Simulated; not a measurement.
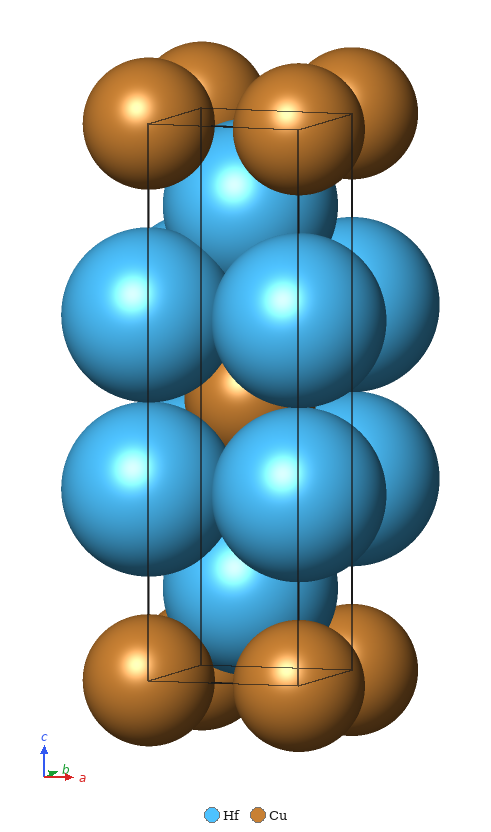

A space-filling picture of a crystal structure, seen slightly off an axis. The outline marks the conventional unit cell. Cell: a = 3.18 Å, b = 3.18 Å, c = 11.19 Å, α = 90.00°, β = 90.00°, γ = 90.00°.

The initial geometry was a structure as deposited in the Crystallography Open Database. Earlier steps of the study may have refined or changed the cell and positions. It was run through an electronic-structure code as a DFT input.

Q: Describe the arrangement of the atoms.

A: It has the composition Hf2Cu. It is body-centred tetragonal, space group I4/mmm (No. 139). The cell has 6 atoms, namely 4 Hf, 2 Cu.

Method used: unnamed code, DFT PBEsol, scalar-relativistic, plane waves, PAW. It ran with plane waves up to 420 eV, k-points about 0.16 Å⁻¹ apart, Gaussian smearing of 0.1 eV, no spin polarisation.

Q: What is the electronic character?

A: No gap: in this calculation bands cross the Fermi level.

Q: How charged are the atoms, by the Bader scheme?

A: Hf +0.56 e; Cu -1.07 e.

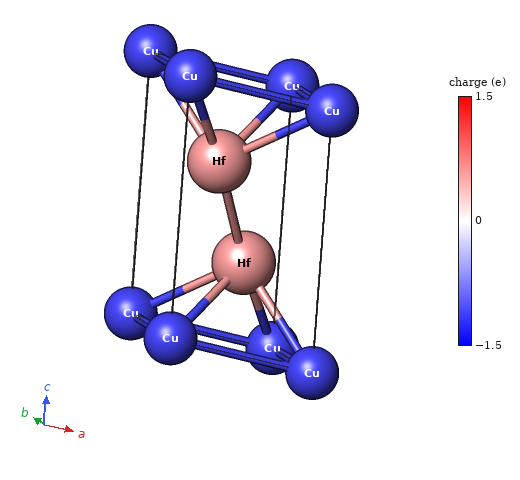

The atoms coloured by those charges. The run's cell of 3 atoms is drawn in a reduced setting, so axes and origin can differ from the first picture.

Q: Is this the optimised geometry for these settings?

A: No. The largest force is 0.02 eV/Å. The pressure is -5.2 GPa, so the cell would contract.

Cost: the PBEsol single point behind this (3 atoms in its input) took 2.8 min of wall time on one thread of Intel Xeon Platinum 8488C (Sapphire Rapids). The command was `dft run input.yaml --threads 1 --pin off --max-ram 2560MiB --backend cpu --events-out ev --progress --plain --runs-dir out`. The host was shared, and the program was a development build.
